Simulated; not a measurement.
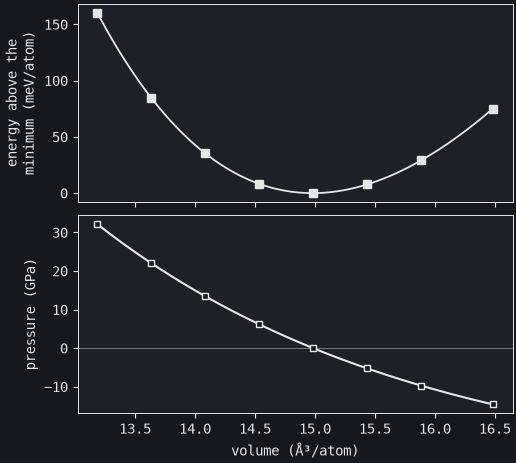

Figure. Energy above the minimum and pressure against volume for TiRh, space group P4/mmm (No. 123).

A third-order Birch–Murnaghan fit gives V0 = 14.98 Å³/atom, B0 = 189 GPa and B′ = 4.4. The energy above the minimum is 159.9 meV/atom at volume 13.186 Å³/atom and 75.0 meV/atom at 16.483 Å³/atom; the lowest computed point is at volume 14.984 Å³/atom (0.0 meV/atom), and no other minimum shows. The pressure falls from 32.11 GPa at volume 13.186 Å³/atom to −14.59 GPa at 16.483 Å³/atom, and changes sign near 14.98 Å³/atom. The solid is metallic at every point.

How it was computed, with an electronic-structure code: third-order Birch-Murnaghan fit to density functional energies at scaled volumes of the given relaxed cell, shape and atoms relaxed at each volume (as far as symmetry leaves them free); energies count from the fitted minimum; plane waves with PAW datasets, Γ-centred k mesh. Level: PBE, no spin polarisation.

- wave cutoff: 420 eV
- k mesh: 14×14×12
- occupations: Gaussian
- smearing width: 0.1 eV

Cell as given: a = 2.966 Å, b = 2.966 Å, c = 3.407 Å, α = 90.00°, β = 90.00°, γ = 90.00°; 2 atoms.

Wall-clock times with 2 atoms in the input, where recorded: PBE fixed-volume relaxation (7 runs), 16 to 30 s each on one thread of Intel Xeon Platinum 8488C (Sapphire Rapids); PBE cell relaxation, 34 s on one thread of Arm Neoverse V2. Each time covers all that its run computed. The hosts were shared with other jobs. The program was a development build.
